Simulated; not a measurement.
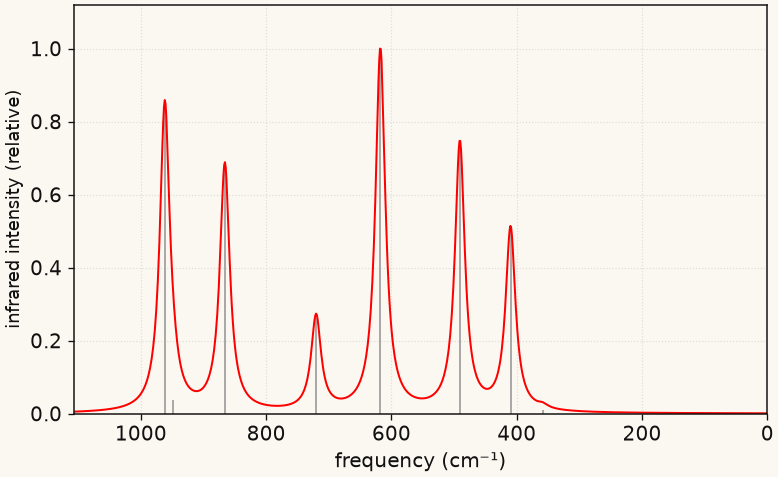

Plotted: infrared spectrum of the zone-centre phonons for Be₃N₂, space group R3m (No. 160). Lines are broadened by Lorentzians of 19 cm⁻¹ full width; the spectrum is scaled to its strongest line. These are zero-field (TO) frequencies; inactive modes don't show.

Structure:
```
CELL_PARAMETERS angstrom
1.40878 0.81336 4.81465
-1.40878 0.81336 4.81465
0.00000 -1.62672 4.81465
ATOMIC_POSITIONS crystal
Be 0.85866 0.85866 0.85866
Be 0.31778 0.31778 0.31778
Be 0.08887 0.08887 0.08887
N 0.20427 0.20427 0.20427
N 0.70852 0.70852 0.70852
```

How it was computed, with an electronic-structure code: infrared-active and silent optical phonons at the zone centre of an insulator with atoms at rest in the given cell, intensity summed over the level, zero macroscopic field, imaginary frequencies are negative; PAW. Level: PBEsol, no spin polarisation.

wave cutoff 420 eV; k mesh 9×9×9; occupations fixed; volume relative to the relaxed cell 0.98.

Q: Which are the strongest infrared lines?

A: The strongest infrared line is at 617.7 cm⁻¹, followed by 961.8 (84 % of it), 490.8 (74 % of it) and 866.0 (68 % of it).

Caveats: odd k mesh can miss points on the zone edge.

Cost: the PBEsol phonon run behind this took 3 min (wall time) on one thread (processor not recorded). The program was a development build.
